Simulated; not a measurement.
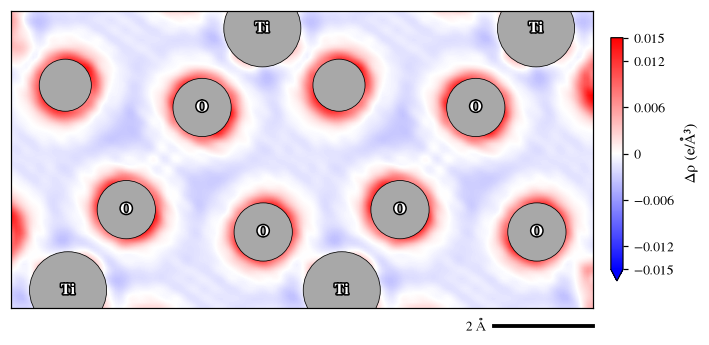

TiO₂. Difference of the valence pseudo-densities of two functionals at the same geometry, on the (010) plane of the calculation cell: one of PBE and RPBE less the other.

Space group Imma; a cell that goes back to a database of computed crystals (as listed there, or changed since), not necessarily the ambient phase.

Both computed with an electronic-structure code (plane waves, PAW), on the same k-point mesh. Grey discs cover the atomic cores.

```yaml
crystal:
  lattice:
    - [-2.97316, 3.28737, 3.28740]
    - [2.97316, -3.28737, 3.28740]
    - [2.97316, 3.28737, -3.28740]
  atoms:
    - { symbol: Ti, position: [0.00000, 0.50000, 0.00000] }
    - { symbol: Ti, position: [0.00000, 0.00000, 0.50000] }
    - { symbol: Ti, position: [0.49524, 0.24524, 0.25000] }
    - { symbol: Ti, position: [0.50476, 0.75476, 0.75000] }
    - { symbol: O, position: [0.69508, 0.69523, 0.50015] }
    - { symbol: O, position: [0.69508, 0.19493, 0.99985] }
    - { symbol: O, position: [0.80452, 0.74962, 0.05490] }
    - { symbol: O, position: [0.19472, 0.74962, 0.44510] }
    - { symbol: O, position: [0.80528, 0.25038, 0.55490] }
    - { symbol: O, position: [0.30492, 0.80507, 0.00015] }
    - { symbol: O, position: [0.19548, 0.25038, 0.94510] }
    - { symbol: O, position: [0.30492, 0.30477, 0.49985] }
```

Which was subtracted from which, and what does the map show?

It is RPBE less PBE. Against PBE, RPBE gives more density around O (+0.005 e/Å³ on average at 0.7 Å from the nucleus).

Wall times with 12 atoms in the input: PBE single point, 9.2 s; RPBE band structure, 16 s. They ran on 4 threads of Arm Neoverse V2. Launch command: `dft run input.yaml --threads 4 --pin off --max-ram 11264MiB --backend cpu --events-out ev --progress --plain --runs-dir out`. The times give a sense of scale, and aren't a controlled comparison. The hosts were shared, and the program was a development build.
